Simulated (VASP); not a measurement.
# What a change does: single-point calculation on HfPbO$_{3}$

System: HfPbO$_{3}$ (P1, 5 atoms in the cell).
Method of run A: Kohn-Sham DFT of a periodic cell, r2SCAN, VASP PAW PBE potentials, hard, no spin polarisation (VASP 6.6.1).

The structure derives from a Materials Project entry. 

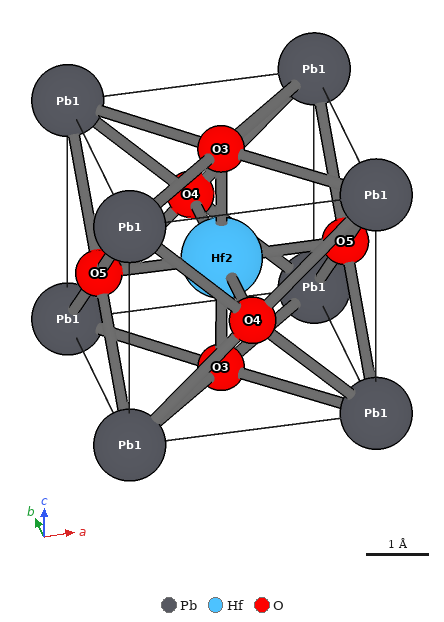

Fig. 1: The input geometry (ball-and-stick view of the cell of the calculation, seen at an oblique angle; atoms are numbered from 1 in the order of the input).

## INCAR, run A
```
SYSTEM = HfPbO3
  PREC = Accurate
  ENCUT = 900
  EDIFF = 1E-7
  ISMEAR = 0
  SIGMA = 0.02
  LREAL = .False.
  LASPH = .True.
  NELM = 60
  ALGO = Normal
  ISIF = 2
  LWAVE = .False.
  LCHARG = .False.
  METAGGA = R2SCAN
  LMIXTAU = .True.
  NBANDS = 37
```

## KPOINTS, run A
```
Automatic mesh
0
Gamma
  5 5 5
  0 0 0
```

## POSCAR, run A
```
HfPbO3
1.0
    4.1554810000      0.0000000000      0.0000000000
    0.0000000000      4.1554810000      0.0000000000
    0.0000000000      0.0000000000      4.1554810000
Pb Hf O
1 1 3
Direct
    0.0006460000     -0.0036570000      0.0038920000
    0.5007590000      0.5005440000      0.4975920000
    0.4971900000      0.4974430000     -0.0012080000
    0.4997970000     -0.0003620000      0.5007390000
    0.0038210000      0.5072070000      0.4957200000
```

Launched with:
```bash
cat potpaw_PBE.64/Pb_d/POTCAR potpaw_PBE.64/Hf_pv/POTCAR potpaw_PBE.64/O_h/POTCAR > POTCAR
mpirun -np 1 vasp_std > vasp.out
```

Hardware: 1 thread of AMD EPYC (Zen 5), 64 GiB of memory available, shared host.

## OSZICAR and lines of OUTCAR (run A)
```
N       E                     dE             d eps       ncg     rms          rms(c)
DAV:   1     0.461338648259E+03    0.46134E+03   -0.28771E+04  4702   0.194E+03
DAV:   2    -0.526673840769E+02   -0.51401E+03   -0.46304E+03  5022   0.507E+02
DAV:   3    -0.148254376973E+03   -0.95587E+02   -0.90727E+02  5758   0.173E+02
DAV:   4    -0.154083974994E+03   -0.58296E+01   -0.57600E+01  5970   0.430E+01
DAV:   5    -0.154250406926E+03   -0.16643E+00   -0.16587E+00  5970   0.714E+00    0.652E+01
DAV:   6    -0.134847704931E+03    0.19403E+02   -0.23369E+01  6551   0.385E+01    0.538E+01
DAV:   7    -0.131506877456E+03    0.33408E+01   -0.47837E+00  5325   0.158E+01    0.280E+01
DAV:   8    -0.137185630120E+03   -0.56788E+01   -0.47886E+00  5494   0.154E+01    0.606E+00
DAV:   9    -0.132792041955E+03    0.43936E+01   -0.19676E+00  4837   0.133E+01    0.206E+00
DAV:  10    -0.133225114820E+03   -0.43307E+00   -0.70961E-01  4978   0.582E+00    0.390E+00
DAV:  11    -0.133162407601E+03    0.62707E-01   -0.31867E-02  5565   0.140E+00    0.203E+00
DAV:  12    -0.133247671547E+03   -0.85264E-01   -0.38021E-02  5262   0.133E+00    0.438E-01
DAV:  13    -0.133331561291E+03   -0.83890E-01   -0.22909E-02  4762   0.105E+00    0.892E-02
DAV:  14    -0.133340886357E+03   -0.93251E-02   -0.38528E-03  5006   0.459E-01    0.187E-01
DAV:  15    -0.133341798169E+03   -0.91181E-03   -0.47990E-04  6277   0.184E-01    0.217E-01
DAV:  16    -0.133342483995E+03   -0.68583E-03   -0.30278E-04  5276   0.165E-01    0.128E-02
DAV:  17    -0.133342487871E+03   -0.38765E-05   -0.26822E-05  5192   0.364E-02    0.908E-03
DAV:  18    -0.133342491109E+03   -0.32373E-05   -0.22921E-06  5919   0.119E-02    0.568E-03
DAV:  19    -0.133342516840E+03   -0.25731E-04   -0.11903E-05  4782   0.257E-02    0.186E-03
DAV:  20    -0.133342517489E+03   -0.64879E-06   -0.57399E-07  4833   0.639E-03    0.138E-03
DAV:  21    -0.133342517586E+03   -0.97314E-07   -0.73761E-08  3920   0.232E-03
   1 F= -.13334252E+03 E0= -.13334252E+03  d E =-.646522E-39
[... from OUTCAR:]
  free energy    TOTEN  =      -133.34251759 eV
  energy without entropy =     -133.34251759  energy(sigma->0) =     -133.34251759
 E-fermi :   4.0562     XC(G=0): -11.5946     alpha+bet :-12.3212
  free  energy   TOTEN  =      -133.3425175860 eV
  energy  without entropy=     -133.3425175860  energy(sigma->0) =     -133.34251759
```

For run B the input was changed thus:
```diff
-  NBANDS = 37
+  NBANDS = 25
```

Predict how the results change.

Both reach the same energy, so the change doesn't alter the result. The SCF takes 23 iterations against 21.

## OSZICAR and lines of OUTCAR (run B)
```
N       E                     dE             d eps       ncg     rms          rms(c)
DAV:   1     0.490683679219E+03    0.49068E+03   -0.30688E+04  3150   0.286E+03
DAV:   2    -0.414431657487E+02   -0.53213E+03   -0.52147E+03  3488   0.657E+02
DAV:   3    -0.147666122913E+03   -0.10622E+03   -0.10171E+03  4643   0.217E+02
DAV:   4    -0.154030922757E+03   -0.63648E+01   -0.63389E+01  3795   0.532E+01
DAV:   5    -0.154253627112E+03   -0.22270E+00   -0.22228E+00  4686   0.103E+01    0.648E+01
DAV:   6    -0.134812853357E+03    0.19441E+02   -0.46805E+01  4286   0.570E+01    0.567E+01
DAV:   7    -0.131498278045E+03    0.33146E+01   -0.71423E+00  3356   0.228E+01    0.283E+01
DAV:   8    -0.137041454091E+03   -0.55432E+01   -0.76124E+00  3952   0.218E+01    0.803E+00
DAV:   9    -0.132678749824E+03    0.43627E+01   -0.34471E+00  4108   0.205E+01    0.866E-01
DAV:  10    -0.133245445871E+03   -0.56670E+00   -0.85794E-01  3408   0.787E+00    0.247E+00
DAV:  11    -0.133273039966E+03   -0.27594E-01   -0.48188E-02  4566   0.214E+00    0.162E+00
DAV:  12    -0.133302926074E+03   -0.29886E-01   -0.32251E-02  4434   0.139E+00    0.621E-01
DAV:  13    -0.133333838380E+03   -0.30912E-01   -0.40615E-02  3158   0.208E+00    0.153E-01
DAV:  14    -0.133342070648E+03   -0.82323E-02   -0.91477E-03  4215   0.966E-01    0.138E-01
DAV:  15    -0.133342546093E+03   -0.47544E-03   -0.21803E-03  4998   0.380E-01    0.347E-01
DAV:  16    -0.133342437951E+03    0.10814E-03   -0.29512E-04  4208   0.150E-01    0.206E-01
DAV:  17    -0.133342465762E+03   -0.27811E-04   -0.58698E-04  4630   0.188E-01    0.571E-02
DAV:  18    -0.133342485025E+03   -0.19264E-04   -0.18190E-04  4992   0.124E-01    0.194E-02
DAV:  19    -0.133342494190E+03   -0.91642E-05   -0.98829E-06  4416   0.316E-02    0.140E-02
DAV:  20    -0.133342516141E+03   -0.21951E-04   -0.10068E-05  3854   0.303E-02    0.731E-03
DAV:  21    -0.133342517738E+03   -0.15973E-05   -0.15313E-06  4250   0.132E-02    0.879E-03
DAV:  22    -0.133342517512E+03    0.22673E-06   -0.19790E-06  4096   0.103E-02    0.202E-03
DAV:  23    -0.133342517590E+03   -0.78438E-07   -0.19054E-07  2956   0.429E-03
   1 F= -.13334252E+03 E0= -.13334252E+03  d E =-.123745E-25
[... from OUTCAR:]
  free energy    TOTEN  =      -133.34251759 eV
  energy without entropy =     -133.34251759  energy(sigma->0) =     -133.34251759
 E-fermi :   4.0188     XC(G=0): -11.5945     alpha+bet :-12.3212
  free  energy   TOTEN  =      -133.3425175900 eV
  energy  without entropy=     -133.3425175900  energy(sigma->0) =     -133.34251759
```

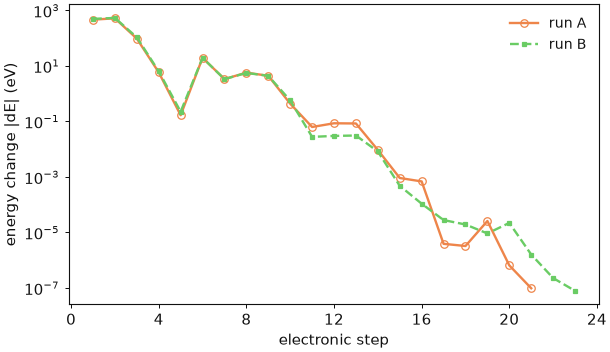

Fig. 2: Convergence of the two runs: energy change |dE| against the electronic step. Run A takes 21 steps in all, and run B takes 23.

## The two runs side by side

| quantity | run A | run B |
| --- | --- | --- |
| outcome | converged | converged |
| free energy per atom (eV) | −26.6685 | −26.6685 |
| gap on the mesh (eV) | 3.39 | 3.39 |
| pressure (GPa) | −4.91 | −4.91 |
| largest force (eV/Å) | 0.263 | 0.263 |
| SCF iterations | 21 | 23 |
| irreducible k-points | 63 | 63 |
| plane waves at Γ | 4416 | 4416 |

For both runs: Spin–orbit coupling is left out, which matters for Hf and Pb. For run B: The settings depart from the standard set-up of this series, which can bear on the numbers.

Of two timed runs behind this (r2SCAN single point; inputs of 5 atoms), the shorter took 12 min of wall time and the longer 14 min, on one MPI rank of AMD EPYC 9R45 (Zen 5). The machines were shared with other jobs, which can slow a run.
